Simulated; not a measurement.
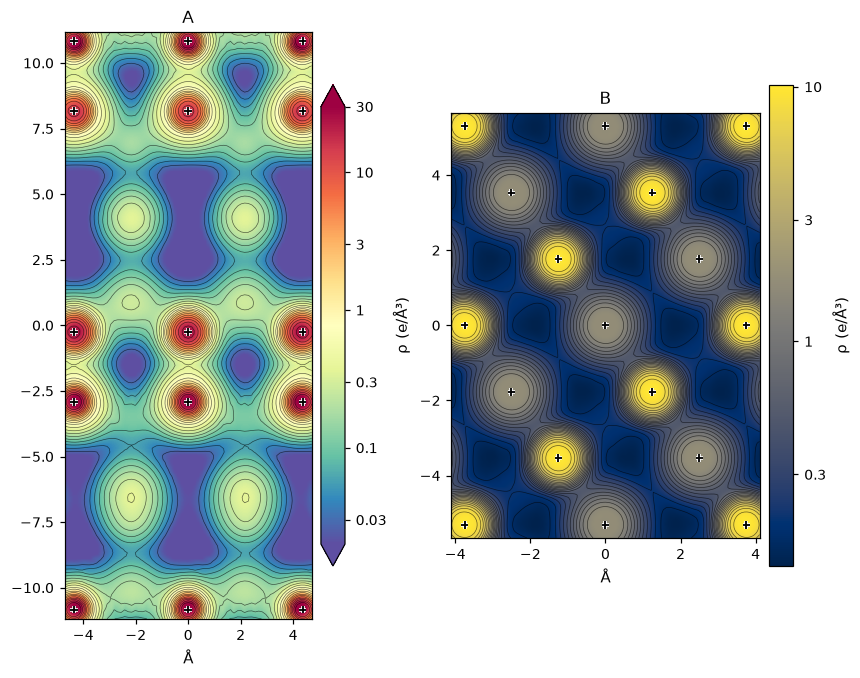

The valence pseudo-density of 2 systems, each on a plane through atoms (crosses mark nuclei in the plane).

These are results of DFT PBE, scalar-relativistic, plane waves, PAW, not measurements.

System 1: TiC, the (110) plane of the calculation cell. Space group Fm-3m; a generated structure, not necessarily the stable one; computed without spin polarisation.

System 2: ZnCdTeSe, the (100) plane of the conventional cell. Space group R3m; a structure from a database of computed crystals, not necessarily the ambient phase; started from the database_160 prototype, which need not be the ambient phase.

```xyz
12
Lattice="4.3573 0.0000 0.0000 -2.1787 3.7736 0.0000 0.0000 0.0000 21.6659" Properties=species:S:1:pos:R:3 pbc="T T T"
Zn    0.0000    2.5157    6.4239
Zn    0.0000    0.0000   13.6458
Zn    2.1787    1.2578   20.8680
Cd    0.0000    0.0000    2.5581
Cd    2.1787    1.2578    9.7800
Cd    0.0000    2.5157   17.0021
Te    0.0000    2.5157    3.7614
Te    0.0000    0.0000   10.9833
Te    2.1787    1.2578   18.2052
Se    2.1787    1.2578    7.1170
Se    0.0000    2.5157   14.3389
Se    0.0000    0.0000   21.5608
```

### Which map belongs to which system?

Panel A is system 2, ZnCdTeSe: the plane holds Zn, Cd, Te and Se. Zn–Te (2.66 Å): ρ is about 0.39 e/Å³ halfway. Panel B is system 1, TiC: the plane holds Ti and C. Ti–C (2.17 Å): ρ is about 0.51 e/Å³ halfway.

Cost: of two timed runs behind this (PBE cell relaxation; inputs of 4 to 6 atoms), the shorter took 36 s of wall time and the longer 4.1 min, on one thread of AMD EPYC 7R43 (Zen 3) or Intel Xeon 6975P-C (Granite Rapids). Launch command: `dft run input.yaml --threads 1 --pin off --max-ram 2560MiB --backend cpu --events-out ev --progress --plain --runs-dir out`. The hosts were shared, and the program was a development build.
